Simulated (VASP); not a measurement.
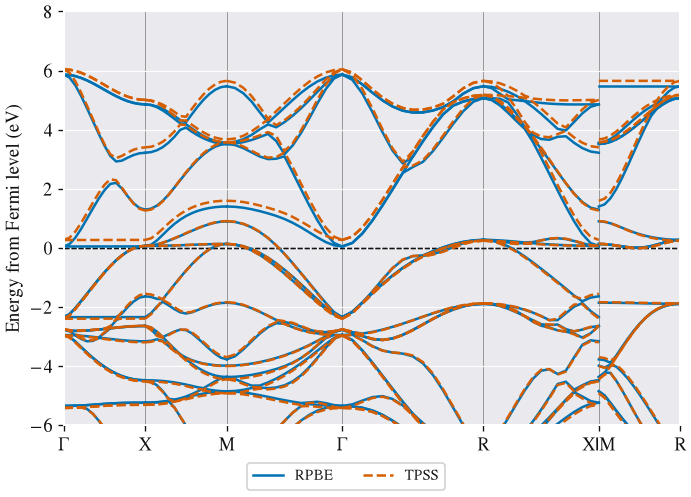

Band structures of cubic perovskite-type RuPbO₃, space group Pm-3m (No. 221), 5 atoms in the cell (cubic a = 4.000 Å), by two methods on the same cell. Each is counted from its own Fermi level.

**How do the methods compare?**

Both give a metal. Levels within 1 eV of the Fermi level differ by 0.05 eV on average and by 0.22 eV at most (between Γ and X).

Settings. RPBE: VASP PAW PBE potentials, release 64 (Pb_d, Ru_pv, O), no spin polarisation, no spin-orbit coupling, 5×5×5 k mesh, 520 eV cutoff, Fermi-Dirac smearing of 0.05 eV (VASP). TPSS: VASP PAW PBE potentials, release 64 (Pb_d, Ru_pv, O), no spin polarisation, no spin-orbit coupling, 5×5×5 k mesh, 520 eV cutoff, Fermi-Dirac smearing of 0.05 eV (VASP 6.6.1).

The PAW data sets were made with another functional. Spin-orbit coupling is left out, which matters for Pb. The k mesh is thin for a metal, so its Fermi level is uncertain by some hundredths of an eV. The cell comes from a database of computed structures, and whether it is the stable form of this composition wasn't checked.

Wall-clock times with 5 atoms in the input: RPBE band structure, 2.3 min; TPSS band structure, 6.4 min. They ran on one MPI rank of Intel Xeon Platinum 8375C (Ice Lake). Launch command: `mpirun -np 1 vasp_std > vasp.out`. Each time covers all that its run computed. The hosts were shared with other jobs, which can slow a run.
